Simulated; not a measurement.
Ba6Ti5PbO18 (cell with a defect)

Input

```
crystal:
  lattice:
    - [3.9725052732, 0.0, -5.8307707879]
    - [-3.9725052732, 0.0, -5.8307707879]
    - [0.0, 8.6713334975, -2.915385394]
  atoms:
    - { symbol: Ba, position: [0.3291957855, 0.3291957855, 0.6666666667] }
    - { symbol: Ba, position: [0.1625291189, 0.1625291189, 0.3333333333] }
    - { symbol: Ba, position: [0.9958624522, 0.9958624522, 0.0] }
    - { symbol: Ba, position: [0.8291957855, 0.8291957855, 0.6666666667] }
    - { symbol: Ba, position: [0.6625291189, 0.6625291189, 0.3333333333] }
    - { symbol: Ba, position: [0.4958624522, 0.4958624522, 0.0] }
    - { symbol: Pb, position: [0.8211043004, 0.3211043004, 0.6666666667] }
    - { symbol: Ti, position: [0.6544376337, 0.1544376337, 0.3333333333] }
    - { symbol: Ti, position: [0.4877709671, 0.9877709671, 1.0] }
    - { symbol: Ti, position: [0.3211043004, 0.8211043004, 0.6666666667] }
    - { symbol: Ti, position: [0.1544376337, 0.6544376337, 0.3333333333] }
    - { symbol: Ti, position: [0.9877709671, 0.4877709671, 1.0] }
    - { symbol: O, position: [0.6772869818, 0.1772869818, 0.8277415602] }
    - { symbol: O, position: [0.5106203151, 0.0106203151, 0.4944082269] }
    - { symbol: O, position: [0.3439536484, 0.8439536484, 0.1610748936] }
    - { symbol: O, position: [0.1772869818, 0.6772869818, 0.8277415602] }
    - { symbol: O, position: [0.0106203151, 0.5106203151, 0.4944082269] }
    - { symbol: O, position: [0.8439536484, 0.3439536484, 0.1610748936] }
    - { symbol: O, position: [0.7578244285, 0.2578244285, 0.5055917731] }
    - { symbol: O, position: [0.5911577619, 0.0911577619, 0.1722584398] }
    - { symbol: O, position: [0.4244910952, 0.9244910952, 0.8389251064] }
    - { symbol: O, position: [0.2578244285, 0.7578244285, 0.5055917731] }
    - { symbol: O, position: [0.0911577619, 0.5911577619, 0.1722584398] }
    - { symbol: O, position: [0.9244910952, 0.4244910952, 0.8389251064] }
    - { symbol: O, position: [0.5913051704, 0.5913051704, 0.6666666667] }
    - { symbol: O, position: [0.4246385037, 0.4246385037, 0.3333333333] }
    - { symbol: O, position: [0.2579718371, 0.2579718371, 1.0] }
    - { symbol: O, position: [0.0913051704, 0.0913051704, 0.6666666667] }
    - { symbol: O, position: [0.9246385037, 0.9246385037, 0.3333333333] }
    - { symbol: O, position: [0.7579718371, 0.7579718371, 1.0] }
  host:
    lattice:
      - [3.9725052732, 0.0, 0.0]
      - [0.0, 2.8904444992, 2.915385394]
      - [0.0, -2.8904444992, 2.915385394]
    atoms:
      - { symbol: Ba, position: [0.0, 0.0082750956, 0.0082750956] }
      - { symbol: Ti, position: [0.5, 0.5244580659, 0.5244580659] }
      - { symbol: O, position: [0.5, 0.9731675967, 0.489942916] }
      - { symbol: O, position: [0.5, 0.489942916, 0.9731675967] }
      - { symbol: O, position: [0.0, 0.4840563259, 0.4840563259] }
basis:
  ecutwfc: 420
  xc_grid: 2
kpoints:
  mp_grid: { grid: [2, 2, 2], shift: [0.5, 0.5, 0.5] }
hamiltonian:
  xc: pbe
scf:
  occupations: { method: gaussian, width: 0.02 }
output:
  forces: true
  stress: false
  eigenvalues: true
  charged_corrections: { defect_position: [0.8211043, 0.3211043, 0.66666667] }
  write_density: true
  write_potential: true
  elf: true
  volumetric_format: npy
relax:
  adjacent_minimum: "off"
  f_tol: 0.03
  max_steps: 40
```

Launched as:

```sh
dft run input.yaml --threads 8 --pin off --max-ram 16384MiB --backend cpu --events-out ev --progress --plain --runs-dir out
```

The fields are those of the relaxed geometry.

Computed without spin polarisation.

These are results of DFT PBE, scalar-relativistic, plane waves, PAW, not measurements.

In a PAW calculation such maps are meaningful between the atoms, not at the nuclei.

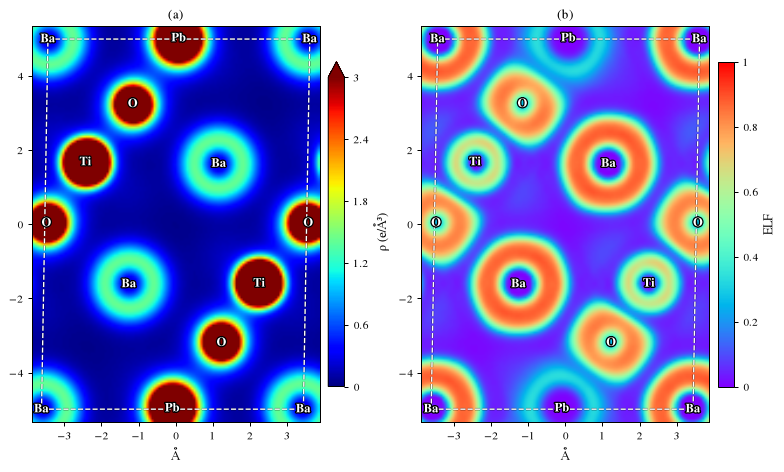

Figure 1. (a) valence electron density; (b) electron localisation function on the (011) plane of the calculation cell.

**What do the fields say about this system?**

- Atoms in the plane: Ba, Pb, Ti and O.
- Ba–O (2.76 Å): ρ at the midpoint is about 0.22 e/Å³; the ELF is about 0.15 at the midpoint; an ionic contact with no shared pair.
- Ti–O (1.96 Å): ρ is about 0.71 e/Å³ halfway; the ELF peaks at about 0.80 in the valence shell of O, 0.6 Å from its nucleus, and is about 0.20 at the midpoint (no shared electron pair shows on this line).
- Ti–O (2.02 Å): ρ at the midpoint is about 0.58 e/Å³; the ELF peaks at about 0.80 in the valence shell of O, 0.6 Å from its nucleus, and is about 0.15 at the midpoint; no localised pair shows between them.
- Between the atoms the lowest density in this plane is 0.03 e/Å³.
- The features right at Ba and Ti lie inside the PAW spheres, where the map follows smoothed inner orbitals and isn't to be read closely.

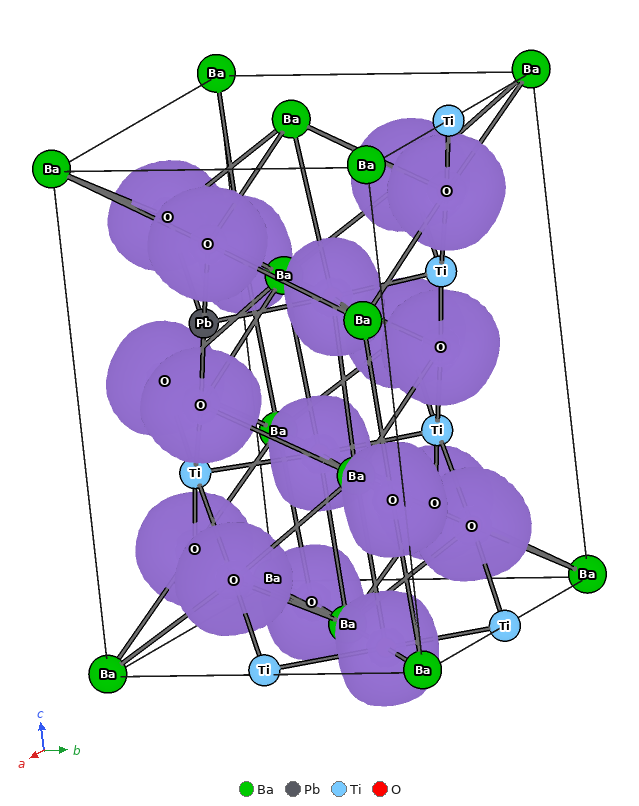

Figure 2. Isosurface of the ELF at 0.65 (purple), seen slightly off an axis. Only the valence region is drawn (cores and ρ < 0.01 e/Å³ removed). Sticks mark near contacts.

**What do the ELF domains correspond to?**

The surface consists of 18 regions wrapped around O (the valence shell of each), counted in one cell of 30 atoms. Regions shared between cells count once. Profiles from the grid: Ti–O (1.83 Å): the ELF peaks at about 0.80 in the valence shell of O, 0.5 Å from its nucleus, and is about 0.25 at the midpoint: no localised pair shows between them. Pb–O (2.11 Å): the ELF peaks at about 0.75 in the valence shell of O, 0.6 Å from its nucleus, and drops to about 0.25 between the two atoms.

**Metal or insulator at this level of theory?**

It is gapped, with a Kohn–Sham gap of 2.3 eV at the computed k-points, an upper bound to the gap of this method.

The PBE relaxation behind this (30 atoms in its input) took 24 s on 8 threads of Intel Xeon 6975P-C (Granite Rapids), with a peak memory of 1.3 GiB. The machine was shared with other jobs. The program was a development build.
